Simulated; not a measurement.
# Fermi surface of ZrPt (space group Cmcm, No. 63)

Input file:

```yaml
crystal:
  lattice:
    - [1.71666256, -5.20340752, 0.0]
    - [1.71666256, 5.20340752, 0.0]
    - [0.0, 0.0, 4.2824315]
  atoms:
    - { symbol: Zr, position: [0.85874984, 0.14125016, 0.75] }
    - { symbol: Zr, position: [0.14125016, 0.85874984, 0.25] }
    - { symbol: Pt, position: [0.59226488, 0.40773512, 0.75] }
    - { symbol: Pt, position: [0.40773512, 0.59226488, 0.25] }
basis:
  ecutwfc: 420
kpoints:
  mp_grid: { grid: [12, 12, 10] }
hamiltonian:
  xc: pbe
scf:
  occupations: { method: gaussian, width: 0.05 }
output:
  forces: true
  eigenvalues: true
  eigenstates:
    nscf_kmesh: { grid: [20, 20, 16] }
    top_band: c6
    de_dk: true
    localisation: true
  stress: true
checkpoint:
  write: ck
  compress: false
  write_wavefunctions: false
  write_every: 100000
```

Command:

```sh
dft run input.yaml --threads 1 --pin off --max-ram 3072MiB --backend cpu --events-out ev --progress --plain --runs-dir out
```

Computed with DFT PBE, scalar-relativistic, plane waves, PAW; levels and slopes on a dense k mesh at the converged density. No spin polarisation. k mesh for the levels: 20×20×16. Unrelaxed database geometry. The cell comes from a database of computed structures, not from a measurement.

## 1. The sheets

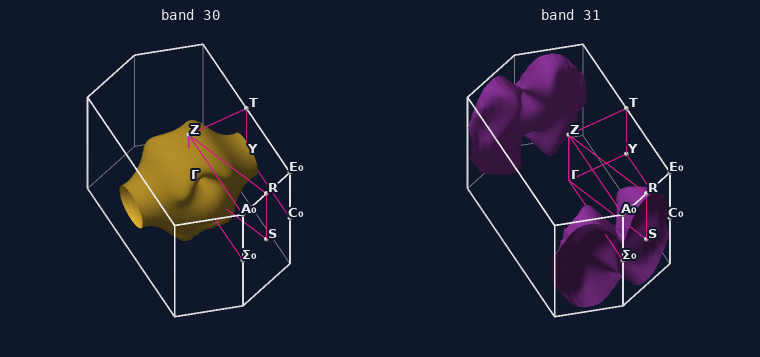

Fermi surface of this crystal. Each panel holds one band. The brighter face of a sheet looks towards empty states.

What does each sheet look like, and where are the electron and hole pockets?

Answer. Two bands cross the Fermi level; this is a three-dimensional metal. Two further bands (29 and 32) only graze it, and are left out of the picture of the sheets.

Band 30: one open hole tube parallel to Γ–Y.
Band 31: one open electron tube parallel to Γ–Y.

How large are the density of states and the plasma frequency?

Answer. The density of states at the Fermi level is 1.6 states/eV per primitive cell. The intraband plasma frequencies along the cartesian axes x, y and z of the cell as given are 4.0, 3.2 and 3.1 eV.

## 2. Cuts and bands

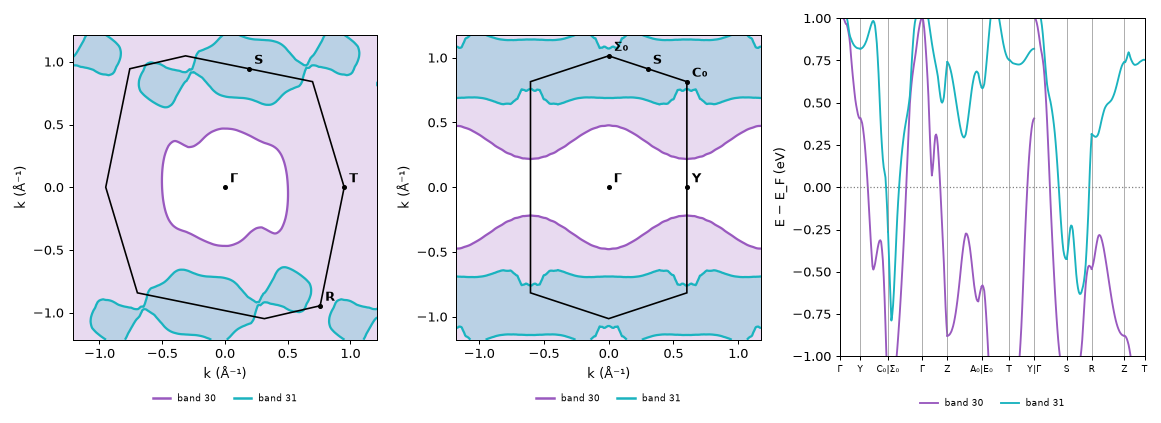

This crystal: cuts through the Fermi surface in the plane through Γ, T and S and the plane through Γ, Y and S, filled states shaded, and the bands that cross the Fermi level.

For each band, read its level at the labelled points (eV from the Fermi level).

Answer.
| band | Γ | Y | T | Z | S | R |
| --- | --- | --- | --- | --- | --- | --- |
| band 30 | above | +0.41 | below | −0.88 | below | −0.48 |
| band 31 | above | +0.82 | +0.75 | +0.74 | −0.42 | +0.31 |

Negative values are filled states; "above" and "below" lie outside the plotted window.

## 3. Speeds

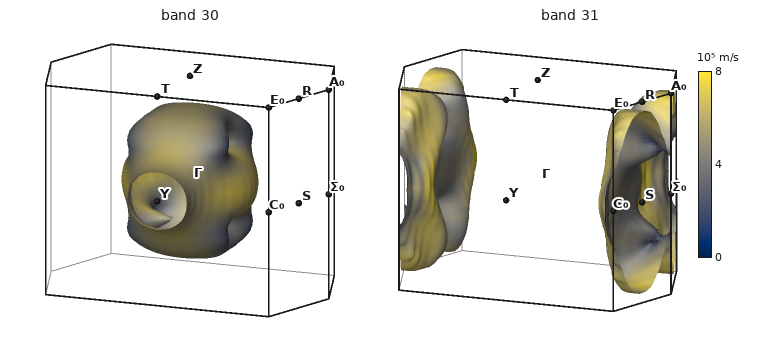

Fermi surface of this crystal, coloured by the Fermi speed.

Give the range and mean of the Fermi speed for each band.

Answer. Band 30: 2.8 to 6.7 × 10⁵ m/s over most of the sheet, 4.8 × 10⁵ m/s on average over states. Band 31: 3.5 to 7.2 × 10⁵ m/s over most of the sheet, 4.9 × 10⁵ m/s on average over states.

## 4. Weight on the atoms

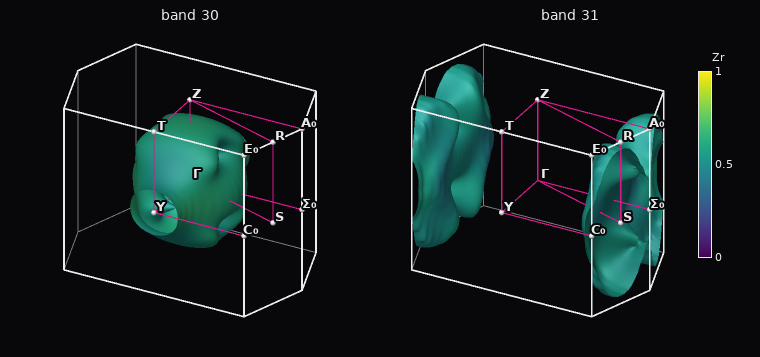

Fermi surface of this crystal, coloured by the weight of the states on Zr (Voronoi cells).

On which elements do the states at the Fermi level lie?

Answer. Band 30: Zr (59 %) and Pt (41 %). Band 31: Zr (53 %) and Pt (47 %).

Spin-orbit coupling is left out; with Zr and Pt it can split, shift or remove sheets. A band edge lies within 0.03 eV of the Fermi level, so pockets and density of states there aren't settled. Necks and pockets thinner than about two mesh steps aren't resolved, so separate pockets may in truth be joined.

Time for the whole run: 4.5 min on 1 thread of Arm Neoverse N1, with other jobs on the host, peak memory 1.3 GiB.
